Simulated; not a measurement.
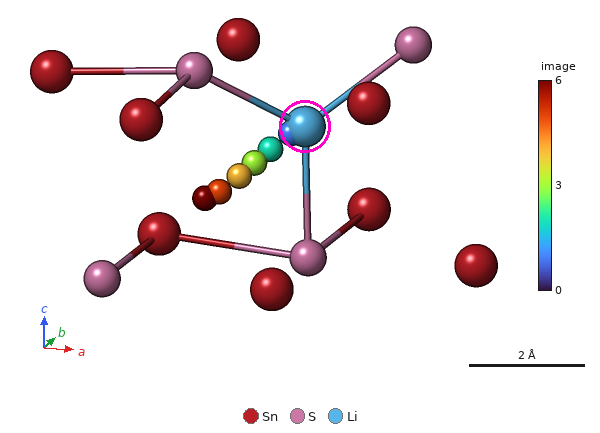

A search for the minimum-energy path of a defect cell of composition LiSn8S8 (cell charge +1) (17 atoms in the cell) by the nudged elastic band. Images are numbered from 0 (start) to 6 (end). The start is drawn whole; smaller spheres mark the moving atoms (Li) in the later images, joined by lines and coloured by the number of the image. Style: ball-and-stick. Shown: the atoms within 4.1 Å of the middle of the path, slightly off an axis. The moving atom is ringed, with any periodic copies. Bonds to atoms that aren't drawn are left out.

All numbers below come from an electronic-structure code, DFT PBE, scalar-relativistic, plane waves, PAW.

Input
```yaml
crystal:
  lattice:
    - [0.0, 4.0222570507, -4.4565669463]
    - [0.0, 4.0222570507, 4.4565669463]
    - [11.4474430525, 0.0, 0.0]
  atoms:
    - { symbol: Sn, position: [0.9441354133, 0.3058788419, 0.6112768929] }
    - { symbol: Sn, position: [0.4381946545, 0.8117961825, 0.6182811563] }
    - { symbol: Sn, position: [0.054529866, 0.689821324, 0.3905407557] }
    - { symbol: Sn, position: [0.5601983387, 0.1955342185, 0.3905299214] }
    - { symbol: Sn, position: [0.934180142, 0.8224494947, 0.8626984616] }
    - { symbol: Sn, position: [0.4275448707, 0.3158505652, 0.8626637565] }
    - { symbol: Sn, position: [0.156726672, 0.0932713765, 0.1332749909] }
    - { symbol: Sn, position: [0.5634708078, 0.686639906, 0.1292274611] }
    - { symbol: S, position: [0.1153428264, 0.1346820832, 0.3573956005] }
    - { symbol: S, position: [0.6117772902, 0.6382609735, 0.3546226686] }
    - { symbol: S, position: [0.8873001777, 0.8617277409, 0.6358836757] }
    - { symbol: S, position: [0.3882705156, 0.3626821767, 0.6358551794] }
    - { symbol: S, position: [0.1257514347, 0.6533015047, 0.1531450808] }
    - { symbol: S, position: [0.5966800712, 0.1243967365, 0.15314435] }
    - { symbol: S, position: [0.8808739006, 0.3691029252, 0.841134266] }
    - { symbol: S, position: [0.3858539811, 0.8641263562, 0.84685565] }
    - { symbol: Li, position: [0.866956669, 0.3831439597, 0.0455822715] }
total_charge: 1
basis:
  ecutwfc: 420
  xc_grid: 2
kpoints:
  mp_grid: { grid: [3, 3, 2], shift: [0.0, 0.0, 0.5] }
hamiltonian:
  xc: pbe
scf:
  occupations: { method: gaussian, width: 0.02 }
output:
  forces: true
neb:
  images: 5
  f_tol: 0.05
  max_iterations: 70
  order_check: false
  final_atoms:
    - { symbol: Sn, position: [0.9398016613, 0.3044657815, 0.6094700786] }
    - { symbol: Sn, position: [0.445470134, 0.810178676, 0.6094592443] }
    - { symbol: Sn, position: [0.0618053455, 0.6882038175, 0.3817188437] }
    - { symbol: Sn, position: [0.5558645867, 0.1941211581, 0.3887231071] }
    - { symbol: Sn, position: [0.9365291922, 0.813360094, 0.8707725389] }
    - { symbol: Sn, position: [0.343273328, 0.4067286235, 0.8667250091] }
    - { symbol: Sn, position: [0.0724551293, 0.1841494348, 0.1373362435] }
    - { symbol: Sn, position: [0.565819858, 0.6775505053, 0.1373015384] }
    - { symbol: S, position: [0.1117294844, 0.1373178233, 0.3641448206] }
    - { symbol: S, position: [0.6126998223, 0.6382722591, 0.3641163243] }
    - { symbol: S, position: [0.8882227098, 0.8617390265, 0.6453773314] }
    - { symbol: S, position: [0.3846571736, 0.3653179168, 0.6426043995] }
    - { symbol: S, position: [0.1141460189, 0.6358736438, 0.15314435] }
    - { symbol: S, position: [0.6191260994, 0.1308970748, 0.158865734] }
    - { symbol: S, position: [0.9033199288, 0.3756032635, 0.84685565] }
    - { symbol: S, position: [0.3742485653, 0.8466984953, 0.8468549192] }
    - { symbol: Li, position: [0.633043331, 0.1168560403, -0.0455822715] }
```

Command:
```bash
dft run input.yaml --threads 4 --pin off --max-ram 10240MiB --backend cpu --events-out ev --progress --plain --runs-dir out
```

What moves, how far, and at what cost in energy?

The Li atom travels furthest, 2.27 Å from end to end, along [−3 −3 −1], on a path that bends up to 0.08 Å away from the straight line. At the highest image its nearest neighbour (S) is 2.28 Å away, against 2.34 Å at the start, and the surrounding atoms stand up to 0.33 Å off the mean of their end positions. The two ends have the same energy, and the highest point, image 3, lies 0.196 eV above the start. The band is converged.

Limits of the set-up: the periodic images lie only 6.0 Å apart, so the values are limited by the cell's size; the cell is charged, on a uniform background, and energies carry no finite-size correction.

Cost: 20 min on 4 threads of Arm Neoverse V1 (shared host), peak memory 2.6 GiB.
